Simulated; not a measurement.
**SiO2: 8 runs along one coordinate**

System: SiO2 (Fdd2, 6 atoms in the cell).
Method: DFT PBEsol, scalar-relativistic, plane waves, PAW, no spin polarisation.

The 8 runs differ only in the geometry, by a strain of the cell at fixed fractional positions. Against run 5, the strain is εxx = −0.03 η, εxy = η and εyy = −0.03 η. The structure derives from an entry of the Crystallography Open Database.

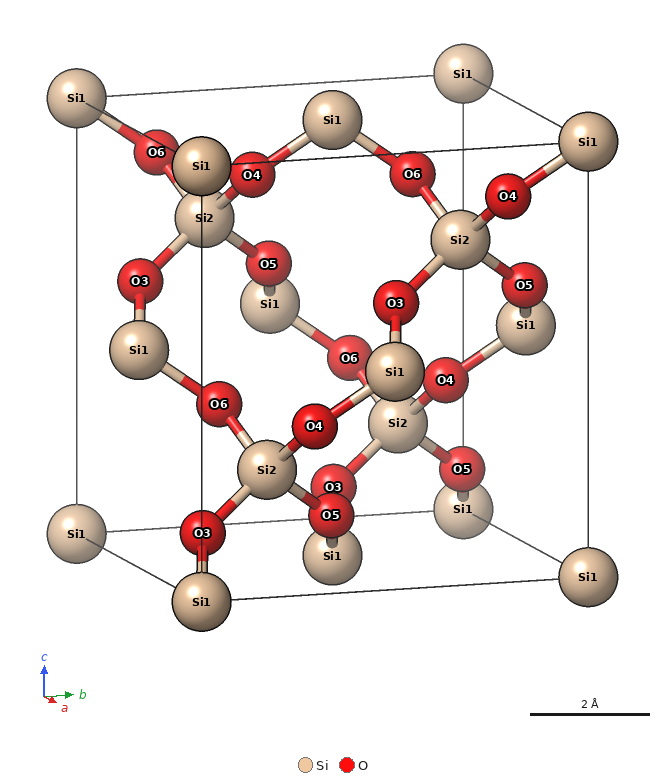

Figure 1. The structure of run 5 (ball-and-stick view of the cell 4 times as large as that of the calculation, set on its symmetry axes, seen slightly off an axis; atoms are numbered from 1 in the order of the input). An atom can appear more than once, as a periodic image.

**Input of run 5**
```yaml
crystal:
  lattice:
    - [-2.307339195, 2.307339195, 3.744]
    - [2.307339195, -2.307339195, 3.744]
    - [2.440760805, 2.440760805, -3.744]
  atoms:
    - { symbol: Si, position: [0.0, 0.0, 0.0] }
    - { symbol: Si, position: [0.75, 0.25, 0.5] }
    - { symbol: O, position: [0.99838, 0.625, 0.87338] }
    - { symbol: O, position: [0.375, 0.24838, 0.37338] }
    - { symbol: O, position: [0.75162, 0.125, 0.12662] }
    - { symbol: O, position: [0.875, 0.00162, 0.62662] }
basis:
  ecutwfc: 420
kpoints:
  mp_grid: { grid: [8, 8, 8] }
hamiltonian:
  xc: pbesol
scf:
  occupations: { method: gaussian, width: 0.05 }
output:
  forces: true
  stress: true
  eigenvalues: true
```

Command:
```bash
dft run input.yaml --threads 4 --pin off --max-ram 9216MiB --backend cpu --events-out ev --progress --plain --runs-dir out
```

Run 6 differs from it as follows:
```diff
-    - [-2.307339195, 2.307339195, 3.744]
-    - [2.307339195, -2.307339195, 3.744]
-    - [2.440760805, 2.440760805, -3.744]
+    - [-2.2628257575, 2.2628257575, 3.744]
+    - [2.2628257575, -2.2628257575, 3.744]
+    - [2.4852742425, 2.4852742425, -3.744]
```

**Results, with one run withheld**

```tsv
run	strain parameter η (%)	free energy per atom, from the lowest run given (meV)	pressure (GPa)	gap on the mesh (eV)
1	−10.3181	107.58	3.61	5.56
2	−6.5652	25.63	1.71	5.82
3	−1.8765	0.00	1.12	5.94
4	−0.9357	5.14	1.24	5.91
5	0.0000	13.65	1.43	5.87
6	1.8765	?	?	?
7	2.8172	59.78	2.50	5.70
8	3.7530	81.92	3.01	5.63
```

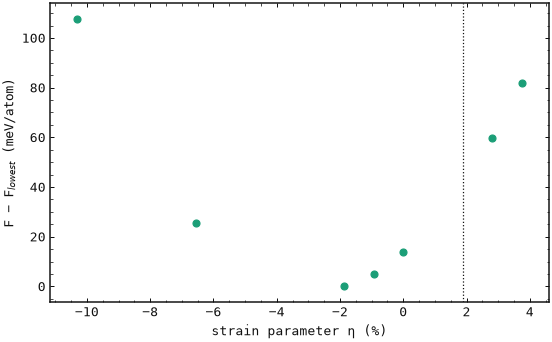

Figure 2. Free energy per atom of the runs given; the dotted line marks run 6.

Estimate the energy of run 6 from the others.

A cubic polynomial in the coordinate, fitted to the 7 runs given, misses them by at most 0.01 meV per atom. With x = η + 1.8750, it reads F = 0.010872 + 3.6355 x + 1.9398 x² + 2.9481e-05 x³ (meV per atom). At run 6 it gives 40.95 meV per atom, and the run itself gives 40.95. The fit has its minimum at η = −2.8121 %. The gap on the mesh lies between 5.56 eV (run 1) and 5.94 eV (run 3); run 6 has 5.76 eV. These are gaps of this functional on this mesh, which can miss the band edges; they aren't the measured gap.

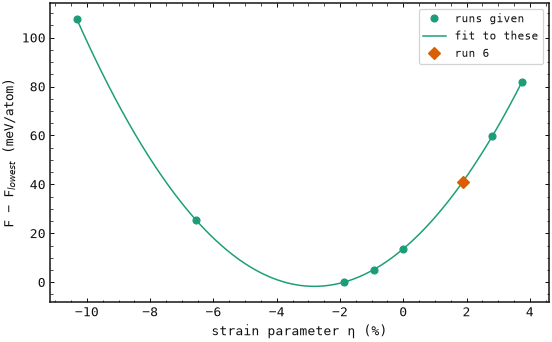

Figure 3. The fit and the withheld run.

**Output, shortened to warnings, some set-up lines, iterations and results (run 6)**
```
Basis set: ecut = 420 eV, 1649 PW (Γ), exchange–correlation on 72×72×72 points (8 copies of the dense FFT grid, shifted against one another)
Symmetry: 4 space group operations
k-points: 95 of 512 (time reversal used)
Initial density: superposition of atomic densities (neutral atoms: chi_scale 0, normalization atom), corrected by the library's trained network
[...]
SCF iter   1: F=—  HF=-3492.959138 eV  |F-HF|=—  |Δ(HF+E_count)|=         —  Δρ=1.04e-2  dr2=6.87e-2  ethr=1.77e-3  ⟨swp⟩=6.6  Hψ=12181  notcnv=0  defer=1
SCF iter   2: F=—  HF=-3492.943727 eV  |F-HF|=—  |Δ(HF+E_count)|=   1.54e-2  Δρ=3.88e-3  dr2=7.88e-3  ethr=2.15e-4  ⟨swp⟩=2.0  Hψ=4425  notcnv=0  defer=165
SCF iter   3: F=—  HF=-3492.941429 eV  |F-HF|=—  |Δ(HF+E_count)|=   2.30e-3  Δρ=5.48e-4  dr2=8.66e-5  ethr=2.46e-5  ⟨swp⟩=2.0  Hψ=3413  notcnv=0  defer=70
SCF iter   4: F=—  HF=-3492.941699 eV  |F-HF|=—  |Δ(HF+E_count)|=   2.71e-4  Δρ=7.78e-5  dr2=2.46e-6  ethr=2.71e-7  ⟨swp⟩=2.0  Hψ=3443  notcnv=0  defer=70
SCF iter   5: F=—  HF=-3492.941701 eV  |F-HF|=—  |Δ(HF+E_count)|=   1.50e-6  Δρ=2.89e-5  dr2=2.50e-7  ethr=7.69e-9  ⟨swp⟩=2.2  Hψ=2898  notcnv=0  defer=70
SCF iter   6: F=-3492.941701 eV  HF=-3492.941701 eV  |F-HF|=1.27e-9  |Δ(HF+E_count)|=   1.30e-7  Δρ=1.66e-6  dr2=1.22e-9  ethr=3.13e-10  ⟨swp⟩=8.7  Hψ=9257  notcnv=0
SCF 1 converged in 6 iterations: F = -3492.941701 eV  dr2 = 1.22e-9
SCF converged after 6 iterations
Free energy (F): -3492.941701 eV
Harris-Foulkes:  -3492.941701 eV  (|F-HF|=1.27e-9)
Internal energy: -3492.941701 eV  (E = F + TS)
E sigma→0 (E₀):  -3492.941701 eV
Fermi energy:    4.138748 eV
--- Per-component energies (eV) ---
  E_band       = -172.641978
  E_kinetic    = 802.271831
  E_local      = -2191.538629  (includes V_loc(G=0)·N_el)
  E_nonlocal   = 242.460931
  E_hartree    = 799.002462
  E_xc         = -403.325483
  E_vxc        = -470.900730  (∫ρ·V_xc dr)
  E_paw        = -1611.717249  (= ΣΔE_a)
  E_vpaw       = -152.950038  (= ΣTr[D̂ρ^β])
  E_aug_tail   = 0.010286  (compensation charges beyond the density's cutoff)
  E_ewald      = -1130.310122
  E_core_change = 0.204273  (= ΣΔE_core)
  E_smearing   = -0.000000  (= −TS)
  E_closure    = -0.000000  (closes the sum)
  Σ components = -3492.941701   (vs F -3492.941701, Δ=0.00e0)
--- Forces (eV/Å), atoms counted from 1 ---
  atom   1  Si     0.00000000    -0.00000000     2.12396947
  atom   2  Si     0.00000000     0.00000000     2.12396947
  atom   3  O     -1.91518507     0.05489500    -1.06197977
  atom   4  O      0.05489500    -1.91518507    -1.06197977
  atom   5  O      1.91518507    -0.05489500    -1.06197977
  atom   6  O     -0.05489500     1.91518507    -1.06197977
  max |Σ_I F_I| component: 1.99e-5 eV/Å
--- Stress (GPa, compression-positive) ---
        2.609333     -10.244565      -0.000000
      -10.244565       2.609333       0.000000
       -0.000000       0.000000       0.976165
  P = ⅓ Tr σ = 2.0649 GPa (20.649 kbar)
```

Cost: 8 timed runs behind this (PBEsol single point; inputs of 6 atoms) took 1.9 s of wall time each, on 4 threads of Intel Xeon 6975P-C (Granite Rapids). The hosts were shared, and the program was a development build.
